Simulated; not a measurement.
Geometry relaxation, with input and output: Sn$_{8}$O

The run: geometry relaxation of Sn$_{8}$O (slab, 9 atoms in the cell). Method and program: DFT PBEsol, scalar-relativistic, plane waves, PAW.

The structure derives from an entry of the Crystallography Open Database. The run did not end well. The input holds or restrains some coordinates. It belongs to a series of runs on one base structure; here: O over the place (3/6, 1/6) of the surface cell, its height relaxed.

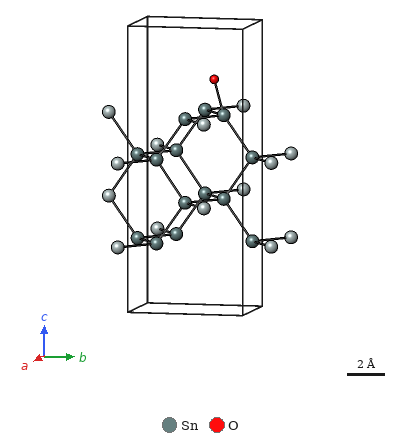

*The structure as given in the input (ball-and-stick view of the cell of the calculation, with the vacuum cut short, seen slightly off an axis; neighbours outside the cell are drawn fainter). An atom can appear more than once, as a periodic image.*

Near neighbours in the periodic cell (some may lie outside the picture): Sn has 3 Sn at 2.83 Å; Sn has 4 Sn at 2.83 to 2.87 Å; Sn has 1 O at 2.05 Å and 3 Sn at 2.83 Å; O has 1 Sn at 2.05 Å.

### Input
```yaml
crystal:
  lattice:
    - [4.6255804186, 0.0, 0.0]
    - [0.0, 6.5415585618, 0.0]
    - [0.0, 0.0, 25.9383706279]
  atoms:
    - { symbol: Sn, position: [0.5, 0.0, 0.3276998437] }
    - { symbol: Sn, position: [0.0, 0.25, 0.3276998437] }
    - { symbol: Sn, position: [0.0, 0.5, 0.416864666] }
    - { symbol: Sn, position: [0.5, 0.75, 0.416864666] }
    - { symbol: Sn, position: [0.5, -0.0008212281, 0.507759393] }
    - { symbol: Sn, position: [0.0, 0.2508212281, 0.507759393] }
    - { symbol: Sn, position: [0.0, 0.5006201598, 0.5966396219] }
    - { symbol: Sn, position: [0.5, 0.7493798402, 0.5966396219] }
    - { symbol: O, position: [0.5, 0.6672868265, 0.672974409] }
basis:
  ecutwfc: 420
kpoints:
  mp_grid: { grid: [6, 5, 1] }
hamiltonian:
  xc: pbesol
scf:
  occupations: { method: gaussian, width: 0.1 }
output:
  forces: true
  eigenvalues: true
  write_density: true
  write_potential: true
  elf: true
  volumetric_format: npy
relax:
  adjacent_minimum: "off"
  f_tol: 0.02
  max_steps: 25
  constraints: [{ sites: [0, 1, 2, 3, 4, 5, 6, 7] }, { site: 8, fix: xy }]
efield:
  axis: 3
  dipole_correction: true
  ramp_width: 0.04
```

Hardware: 2 threads of Intel Xeon @ 2.50GHz (Skylake/Cascade Lake), 192 GiB of memory available, shared host.

Launched with:
```bash
dft run input.yaml --threads 2 --pin off --max-ram 5120MiB --backend cpu --events-out ev --progress --plain --runs-dir out
```

### Log
```
Engine: dft, x86_64-unknown-linux-gnu
Pseudopotentials: kind: paw
Pseudopotential: Sn, paw, valence charge 14, recommended cutoff 420 eV (normal), Sn.paw
Pseudopotential: O, paw, valence charge 6, recommended cutoff 420 eV (normal), O.paw
Functional definition: PBEsol
  exchange = pbesol_x
  correlation = pbesol_c
Crystal: 9 atoms, lattice volume = 784.856 Å³
Basis set: ecut = 420 eV, 15333 PW (Γ), exchange–correlation on 64×90×360 points (8 copies of the dense FFT grid, shifted against one another)
Bands: 71, of which v1, the nominal top of the filled ones, is band 59 counted from 1 (58 counted from 0)
Symmetry: 2 space group operations
Space group: Pm (ITA 6), of the structure as read, at distance tolerance 9.2e-5 Å
k-points: 12 of 30 (time reversal used)
Non-local potential: Sn, projectors of the file, l = 0: 2, l = 1: 2, l = 2: 2, l = 3: 2
Non-local potential: O, projectors of the file, l = 0: 2, l = 1: 2, l = 2: 1
PAW form: soft (Blöchl's): semilocal exchange-correlation on the pseudo side does not see the compensation charge
PAW frozen core: Sn, regenerated for the run's functional, and the local potential with it (the file was generated under x = pbe(κ = 0.804, μ = 0.2195149727645171), c = pbe(β = 0.06672455060314922))
PAW frozen core: O, regenerated for the run's functional, and the local potential with it (the file was generated under x = pbe(κ = 0.804, μ = 0.2195149727645171), c = pbe(β = 0.06672455060314922))
PAW one-centre angular grid: Sn, 590 points (default); XC on 64 Gauss nodes
PAW one-centre angular grid: O, 110 points (default); XC on 64 Gauss nodes
Initial density: superposition of atomic densities (neutral atoms: chi_scale 0, normalization atom), corrected by the library's trained network
Initial wavefunctions: pseudopotential atomic-orbital guess
Functional: x = pbesol(κ = 0.804, μ = 0.12345679012345678), c = pbesol(β = 0.046)
SCF iter   1: F=—  HF=-48153.139368 eV  |F-HF|=—  |Δ(HF+E_count)|=         —  Δρ=1.97e-2  dr2=1.25e1  ethr=1.77e-3  p=-0.471 e·Å  D=-1.09e-1 V/Å  ΔV_dip=2.82 eV  dr2_dipole=4.77e0  V_vac-E_F(+/−)=7.20/4.38 eV  ⟨swp⟩=8.8  Hψ=3650  notcnv=0  defer=4
efield: sawtooth ramp at fractional position 0.9803 (placed from the atoms, in the widest stretch of the axis that holds none; the zero of the levels goes with the place), width 0.0400; the density the first Hamiltonian is built on has a dipole p = -0.471 e·Å; the dipole correction subtracts the counter field D = -1.09e-1 V/Å, which shifts the + side's vacuum level by +2.82 eV against the − side's; the planar-averaged density in the ramp window peaks in size at 4.9e-6 e/Å³
preconditioner: auto → LDOS  [metal: Δε(μ)=0.036 eV  Ē_g=18.273 eV  σ=0.100 eV  W_gap=0.20  n_scr=118 (ndim 8)  ℏωp=14.4 eV  f_vac=0.592  D(μ)=9.76/eV (n_scr^D=40)  β→1.0]
SCF iter   2: F=—  HF=-48152.775158 eV  |F-HF|=—  |Δ(HF+E_count)|=   3.64e-1  Δρ=9.85e-3  dr2=3.96e-1  ethr=1.77e-3  p=-0.435 e·Å  D=-1.00e-1 V/Å  ΔV_dip=2.60 eV  dr2_dipole=5.88e-2  V_vac-E_F(+/−)=7.10/4.50 eV  ⟨swp⟩=2.0  Hψ=1311  notcnv=0  defer=45
SCF iter   3: F=—  HF=-48152.834842 eV  |F-HF|=—  |Δ(HF+E_count)|=   5.97e-2  Δρ=5.44e-3  dr2=5.14e-1  ethr=3.36e-4  p=-0.439 e·Å  D=-1.01e-1 V/Å  ΔV_dip=2.63 eV  dr2_dipole=1.20e-1  V_vac-E_F(+/−)=7.06/4.43 eV  ⟨swp⟩=2.0  Hψ=1134  notcnv=0  defer=45
SCF iter   4: F=—  HF=-48152.876838 eV  |F-HF|=—  |Δ(HF+E_count)|=   4.20e-2  Δρ=3.28e-3  dr2=2.18e-1  ethr=3.36e-4  p=-0.436 e·Å  D=-1.00e-1 V/Å  ΔV_dip=2.61 eV  dr2_dipole=5.23e-2  V_vac-E_F(+/−)=7.02/4.42 eV  ⟨swp⟩=1.2  Hψ=883  notcnv=0  defer=45
SCF iter   5: F=—  HF=-48152.884448 eV  |F-HF|=—  |Δ(HF+E_count)|=   7.61e-3  Δρ=1.79e-3  dr2=5.97e-2  ethr=1.85e-4  p=-0.432 e·Å  D=-9.96e-2 V/Å  ΔV_dip=2.58 eV  dr2_dipole=1.41e-2  V_vac-E_F(+/−)=6.99/4.41 eV  ⟨swp⟩=1.0  Hψ=807  notcnv=0  defer=45
SCF iter   6: F=—  HF=-48152.886308 eV  |F-HF|=—  |Δ(HF+E_count)|=   1.86e-3  Δρ=5.74e-4  dr2=5.30e-3  ethr=5.06e-5  p=-0.427 e·Å  D=-9.85e-2 V/Å  ΔV_dip=2.55 eV  dr2_dipole=2.75e-4  V_vac-E_F(+/−)=6.97/4.41 eV  ⟨swp⟩=1.0  Hψ=823  notcnv=0  defer=45
SCF iter   7: F=—  HF=-48152.885981 eV  |F-HF|=—  |Δ(HF+E_count)|=   3.27e-4  Δρ=1.30e-4  dr2=2.88e-4  ethr=4.49e-6  p=-0.426 e·Å  D=-9.82e-2 V/Å  ΔV_dip=2.55 eV  dr2_dipole=3.30e-5  V_vac-E_F(+/−)=6.96/4.42 eV  ⟨swp⟩=2.0  Hψ=942  notcnv=0  defer=45
SCF iter   8: F=—  HF=-48152.885984 eV  |F-HF|=—  |Δ(HF+E_count)|=   3.14e-6  Δρ=4.70e-5  dr2=1.03e-4  ethr=2.44e-7  p=-0.425 e·Å  D=-9.81e-2 V/Å  ΔV_dip=2.54 eV  dr2_dipole=4.62e-5  V_vac-E_F(+/−)=6.97/4.42 eV  ⟨swp⟩=2.0  Hψ=1227  notcnv=0  defer=45
iter 9 did not close the SCF: its close was put off until two iterations running show no level that it waits for move by more than its bar (scf_convergence_deferred on its scf_iter line)
SCF iter   9: F=-48152.885976 eV  HF=-48152.885971 eV  |F-HF|=4.09e-6  |Δ(HF+E_count)|=   1.30e-5  Δρ=1.56e-5  dr2=6.31e-6  ethr=8.47e-9  p=-0.425 e·Å  D=-9.81e-2 V/Å  ΔV_dip=2.54 eV  dr2_dipole=1.74e-6  V_vac-E_F(+/−)=6.97/4.42 eV  ⟨swp⟩=23.1  Hψ=8949  notcnv=0
SCF iter  10: F=-48152.885980 eV  HF=-48152.885980 eV  |F-HF|=6.25e-7  |Δ(HF+E_count)|=   9.03e-6  Δρ=6.57e-6  dr2=1.86e-6  ethr=5.34e-9  p=-0.425 e·Å  D=-9.81e-2 V/Å  ΔV_dip=2.54 eV  dr2_dipole=6.35e-7  V_vac-E_F(+/−)=6.97/4.42 eV  ⟨swp⟩=13.0  Hψ=6972  notcnv=0
SCF 1 converged in 10 iterations: F = -48152.885980 eV  dr2 = 1.86e-6
  greatest PAW one-centre occupation: 0.992 electrons in one spin orbital (limit 2), on the Sn atom at site 7 (counted from 0), in its partial waves of l = 2
relax step   1: F+E_penalty+E_count = -48152.88597987 eV  Δ(F+E_penalty+E_count) = +0.000e0 eV  max|allowed force component| = 2.345e0 eV/Å  Δτ_max = 0.0000 Å  (10 SCF iters, dr2 threshold 1.00e-5 eV, accepted)
Initial density: handed on by an earlier stage of this run
Initial wavefunctions: those handed on with the density
iter 1 solved again at ethr=5.86e-4 eV; its pass at ethr=3.10e-3 eV (dr2=6.92e-1 eV) is discarded
SCF iter   1: F=—  HF=-48153.147520 eV  |F-HF|=—  |Δ(HF+E_count)|=         —  Δρ=7.91e-3  dr2=6.93e-1  ethr=5.86e-4  p=-0.425 e·Å  D=-9.81e-2 V/Å  ΔV_dip=2.54 eV  dr2_dipole=1.30e-1  V_vac-E_F(+/−)=7.01/4.46 eV  ⟨swp⟩=1.0  Hψ=3301  notcnv=0  defer=21
efield: sawtooth ramp at fractional position 0.9803 (handed on by an earlier solve), width 0.0400; the density the first Hamiltonian is built on has a dipole p = -0.425 e·Å; the dipole correction subtracts the counter field D = -9.81e-2 V/Å, which shifts the + side's vacuum level by +2.54 eV against the − side's; the planar-averaged density in the ramp window peaks in size at 3.3e-7 e/Å³
preconditioner: auto → LDOS  [insulator: Δε(μ)=0.130 eV  Ē_g=18.385 eV  σ=0.100 eV  W_gap=0.59  n_scr=118 (ndim 8)  ℏωp=14.4 eV  f_vac=0.593  D(μ)=7.75/eV (n_scr^D=24)  ε∞_Penn≈1.6  β→1.0]
SCF iter   2: F=—  HF=-48153.070257 eV  |F-HF|=—  |Δ(HF+E_count)|=   7.73e-2  Δρ=3.34e-3  dr2=4.68e-2  ethr=5.86e-4  p=-0.385 e·Å  D=-8.87e-2 V/Å  ΔV_dip=2.30 eV  dr2_dipole=9.14e-3  V_vac-E_F(+/−)=6.71/4.41 eV  ⟨swp⟩=2.0  Hψ=1122  notcnv=0  defer=21
SCF iter   3: F=—  HF=-48153.091748 eV  |F-HF|=—  |Δ(HF+E_count)|=   2.15e-2  Δρ=1.90e-3  dr2=6.14e-2  ethr=3.97e-5  p=-0.384 e·Å  D=-8.85e-2 V/Å  ΔV_dip=2.30 eV  dr2_dipole=1.34e-2  V_vac-E_F(+/−)=6.73/4.43 eV  ⟨swp⟩=2.0  Hψ=1650  notcnv=0  defer=32
SCF iter   4: F=—  HF=-48153.090527 eV  |F-HF|=—  |Δ(HF+E_count)|=   1.22e-3  Δρ=5.79e-4  dr2=4.66e-3  ethr=3.97e-5  p=-0.379 e·Å  D=-8.74e-2 V/Å  ΔV_dip=2.27 eV  dr2_dipole=3.66e-4  V_vac-E_F(+/−)=6.69/4.42 eV  ⟨swp⟩=1.2  Hψ=816  notcnv=0  defer=35
SCF iter   5: F=—  HF=-48153.091337 eV  |F-HF|=—  |Δ(HF+E_count)|=   8.10e-4  Δρ=2.00e-4  dr2=5.42e-4  ethr=3.95e-6  p=-0.379 e·Å  D=-8.73e-2 V/Å  ΔV_dip=2.27 eV  dr2_dipole=8.88e-5  V_vac-E_F(+/−)=6.68/4.42 eV  ⟨swp⟩=2.0  Hψ=964  notcnv=0  defer=35
SCF iter   6: F=—  HF=-48153.091382 eV  |F-HF|=—  |Δ(HF+E_count)|=   4.54e-5  Δρ=5.20e-5  dr2=1.01e-4  ethr=4.60e-7  p=-0.380 e·Å  D=-8.75e-2 V/Å  ΔV_dip=2.27 eV  dr2_dipole=9.10e-6  V_vac-E_F(+/−)=6.69/4.42 eV  ⟨swp⟩=2.0  Hψ=1509  notcnv=0  defer=35
SCF iter   7: F=-48153.091378 eV  HF=-48153.091382 eV  |F-HF|=3.77e-6  |Δ(HF+E_count)|=   6.87e-7  Δρ=1.78e-5  dr2=6.85e-6  ethr=8.47e-8  p=-0.380 e·Å  D=-8.77e-2 V/Å  ΔV_dip=2.28 eV  dr2_dipole=1.33e-7  V_vac-E_F(+/−)=6.69/4.42 eV  ⟨swp⟩=20.8  Hψ=8790  notcnv=0
SCF 2 converged in 7 iterations: F = -48153.091378 eV  dr2 = 6.85e-6
relax step   2: F+E_penalty+E_count = -48153.09137781 eV  Δ(F+E_penalty+E_count) = -2.054e-1 eV  max|allowed force component| = 1.142e-1 eV/Å  Δτ_max = 0.1488 Å  (7 SCF iters, dr2 threshold 1.00e-4 eV, accepted)
SCF iter   1: F=—  HF=-48153.091805 eV  |F-HF|=—  |Δ(HF+E_count)|=         —  Δρ=3.20e-4  dr2=1.07e-3  ethr=9.50e-6  p=-0.380 e·Å  D=-8.77e-2 V/Å  ΔV_dip=2.28 eV  dr2_dipole=1.83e-4  V_vac-E_F(+/−)=6.69/4.42 eV  ⟨swp⟩=2.0  Hψ=1304  notcnv=0
efield: sawtooth ramp at fractional position 0.9803 (handed on by an earlier solve), width 0.0400; the density the first Hamiltonian is built on has a dipole p = -0.380 e·Å; the dipole correction subtracts the counter field D = -8.77e-2 V/Å, which shifts the + side's vacuum level by +2.28 eV against the − side's; the planar-averaged density in the ramp window peaks in size at 4.5e-7 e/Å³
preconditioner: auto → LDOS  [metal: Δε(μ)=0.081 eV  Ē_g=18.372 eV  σ=0.100 eV  W_gap=0.41  n_scr=118 (ndim 8)  ℏωp=14.4 eV  f_vac=0.594  D(μ)=8.50/eV (n_scr^D=34)  β→1.0]
SCF iter   2: F=—  HF=-48153.091558 eV  |F-HF|=—  |Δ(HF+E_count)|=   2.47e-4  Δρ=1.36e-4  dr2=7.96e-5  ethr=9.08e-7  p=-0.379 e·Å  D=-8.75e-2 V/Å  ΔV_dip=2.27 eV  dr2_dipole=1.33e-5  V_vac-E_F(+/−)=6.69/4.42 eV  ⟨swp⟩=2.0  Hψ=1206  notcnv=0
SCF iter   3: F=—  HF=-48153.091652 eV  |F-HF|=—  |Δ(HF+E_count)|=   9.31e-5  Δρ=8.18e-5  dr2=1.17e-4  ethr=6.74e-8  p=-0.379 e·Å  D=-8.74e-2 V/Å  ΔV_dip=2.27 eV  dr2_dipole=2.71e-5  V_vac-E_F(+/−)=6.68/4.42 eV  ⟨swp⟩=2.0  Hψ=1517  notcnv=0
SCF iter   4: F=—  HF=-48153.091663 eV  |F-HF|=—  |Δ(HF+E_count)|=   1.13e-5  Δρ=3.54e-5  dr2=1.81e-5  ethr=6.74e-8  p=-0.379 e·Å  D=-8.74e-2 V/Å  ΔV_dip=2.27 eV  dr2_dipole=1.09e-6  V_vac-E_F(+/−)=6.68/4.42 eV  ⟨swp⟩=1.1  Hψ=806  notcnv=0
SCF iter   5: F=—  HF=-48153.091672 eV  |F-HF|=—  |Δ(HF+E_count)|=   9.53e-6  Δρ=1.26e-5  dr2=3.31e-6  ethr=1.53e-8  p=-0.379 e·Å  D=-8.74e-2 V/Å  ΔV_dip=2.27 eV  dr2_dipole=1.22e-6  V_vac-E_F(+/−)=6.68/4.42 eV  ⟨swp⟩=2.0  Hψ=854  notcnv=0
SCF iter   6: F=-48153.091675 eV  HF=-48153.091675 eV  |F-HF|=2.05e-8  |Δ(HF+E_count)|=   2.33e-6  Δρ=2.85e-6  dr2=2.22e-7  ethr=6.91e-10  p=-0.379 e·Å  D=-8.74e-2 V/Å  ΔV_dip=2.27 eV  dr2_dipole=9.71e-10  V_vac-E_F(+/−)=6.68/4.42 eV  ⟨swp⟩=17.9  Hψ=7687  notcnv=0
SCF 3 converged in 6 iterations: F = -48153.091675 eV  dr2 = 2.22e-7
relax step   3: F+E_penalty+E_count = -48153.09167471 eV  Δ(F+E_penalty+E_count) = -2.969e-4 eV  max|allowed force component| = 1.726e-2 eV/Å  Δτ_max = 0.0060 Å  (6 SCF iters, dr2 threshold 8.15e-7 eV, accepted)
iter 1 solved again at ethr=2.00e-10 eV; its pass at ethr=3.10e-3 eV (dr2=2.36e-7 eV) is discarded
SCF iter   1: F=—  HF=-48153.091717 eV  |F-HF|=—  |Δ(HF+E_count)|=         —  Δρ=3.08e-6  dr2=2.37e-7  ethr=2.00e-10  p=-0.379 e·Å  D=-8.74e-2 V/Å  ΔV_dip=2.27 eV  dr2_dipole=1.45e-10  V_vac-E_F(+/−)=6.68/4.42 eV  ⟨swp⟩=1.0  Hψ=2064  notcnv=0
```

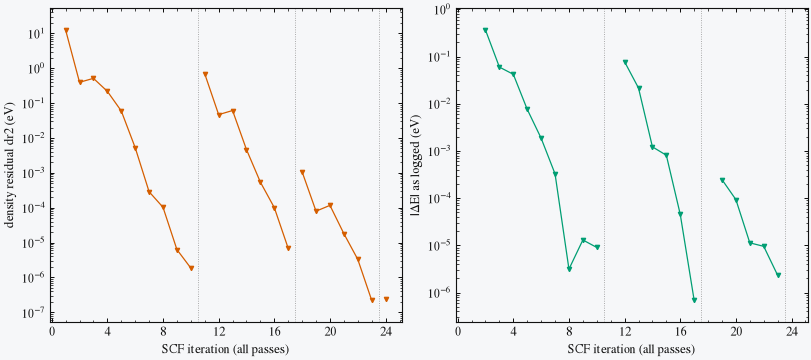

*Convergence of the self-consistent field: density residual dr2 and size of the energy change against the SCF iteration. Dotted lines part the SCF passes that the log prints in full.*

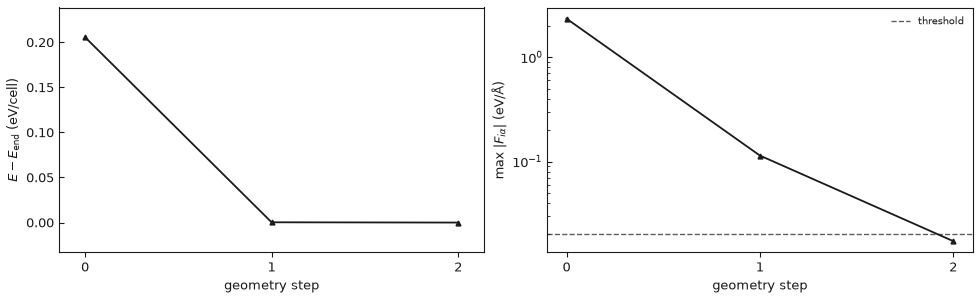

*Progress of the restrained relaxation, step by step (the first geometry is step 0 here and step 1 in the log).*

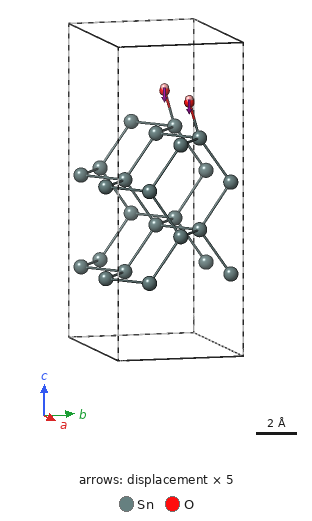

*Start (faint) and end (solid) with the displacements as pink arrows, magnified 5 times (ball-and-stick view of the 2 × 1 repeat of the cell, with the vacuum cut short, seen slightly off an axis).*

The run was cut off at its time limit before the program reported convergence, but its last step already meets the force threshold: the largest component is 0.017 eV/Å against 0.02 eV/Å. The energy falls by 0.206 eV per cell of the calculation in 2 geometry steps. The largest force component left free by the constraints goes from 2.3 to 0.017 eV/Å. O9 moves most: 0.15 Å. Sn stays in place. The cell stays as it was. Among the contacts that change: Sn8–O9 2.052 → 1.903 Å. (Atoms are counted from 1 in the order of the input.)

```
efield: sawtooth ramp at fractional position 0.9803 (handed on by an earlier solve), width 0.0400; the density the first Hamiltonian is built on has a dipole p = -0.379 e·Å; the dipole correction subtracts the counter field D = -8.74e-2 V/Å, which shifts the + side's vacuum level by +2.27 eV against the − side's; the planar-averaged density in the ramp window peaks in size at 4.2e-7 e/Å³
preconditioner: auto → LDOS  [metal: Δε(μ)=0.079 eV  Ē_g=18.371 eV  σ=0.100 eV  W_gap=0.40  n_scr=118 (ndim 8)  ℏωp=14.4 eV  f_vac=0.594  D(μ)=8.53/eV (n_scr^D=34)  β→1.0]
```

### Trajectory as extended XYZ (Å, eV, eV/Å), 3 frames, from step=1 to step=3
```
9
Lattice="4.6256 0.0000 0.0000 0.0000 6.5416 0.0000 0.0000 0.0000 25.9384" Properties=species:S:1:pos:R:3:forces:R:3 step=1 energy=-48152.88598
Sn    2.3128    0.0000    8.5000    0.0000   0.1246  -0.0476
Sn    0.0000    1.6354    8.5000    0.0000  -0.0985   0.0060
Sn    0.0000    3.2708   10.8128    0.0000  -0.1037   0.0706
Sn    2.3128    4.9062   10.8128    0.0000   0.0661   0.0911
Sn    2.3128   -0.0054   13.1705    0.0000   0.2149  -0.2463
Sn    0.0000    1.6408   13.1705    0.0000  -0.0714   0.0165
Sn    0.0000    3.2748   15.4759    0.0000   0.0241   0.2119
Sn    2.3128    4.9021   15.4759    0.0000  -0.7596   2.2426
O     2.3128    4.3651   17.4559    0.0000   0.6036  -2.3448
9
Lattice="4.6256 0.0000 0.0000 0.0000 6.5416 0.0000 0.0000 0.0000 25.9384" Properties=species:S:1:pos:R:3:forces:R:3 step=2 energy=-48153.09138
Sn    2.3128    0.0000    8.5000    0.0000   0.1240  -0.0568
Sn    0.0000    1.6354    8.5000    0.0000  -0.1054   0.0194
Sn    0.0000    3.2708   10.8128    0.0000  -0.1005   0.0602
Sn    2.3128    4.9062   10.8128    0.0000   0.0566   0.0889
Sn    2.3128   -0.0054   13.1705    0.0000   0.1802  -0.2595
Sn    0.0000    1.6408   13.1705    0.0000  -0.0416   0.0384
Sn    0.0000    3.2748   15.4759    0.0000  -0.1200   0.0856
Sn    2.3128    4.9021   15.4759    0.0000  -0.0937   0.1384
O     2.3128    4.3651   17.3070    0.0000   0.1007  -0.1142
9
Lattice="4.6256 0.0000 0.0000 0.0000 6.5416 0.0000 0.0000 0.0000 25.9384" Properties=species:S:1:pos:R:3:forces:R:3 step=3 energy=-48153.09168
Sn    2.3128    0.0000    8.5000    0.0000   0.1241  -0.0569
Sn    0.0000    1.6354    8.5000    0.0000  -0.1054   0.0194
Sn    0.0000    3.2708   10.8128    0.0000  -0.1004   0.0596
Sn    2.3128    4.9062   10.8128    0.0000   0.0561   0.0888
Sn    2.3128   -0.0054   13.1705    0.0000   0.1786  -0.2600
Sn    0.0000    1.6408   13.1705    0.0000  -0.0401   0.0398
Sn    0.0000    3.2748   15.4759    0.0000  -0.1266   0.0797
Sn    2.3128    4.9021   15.4759    0.0000  -0.0525   0.0122
O     2.3128    4.3651   17.3010    0.0000   0.0663   0.0173
```

### Outcome

- outcome: stopped at the time limit
- wall time: 3.4 min (CPU time 6.5 min)
- peak memory: 1.3 GiB

### Diagnosis

The run was cut off by its time limit, so the output is incomplete.
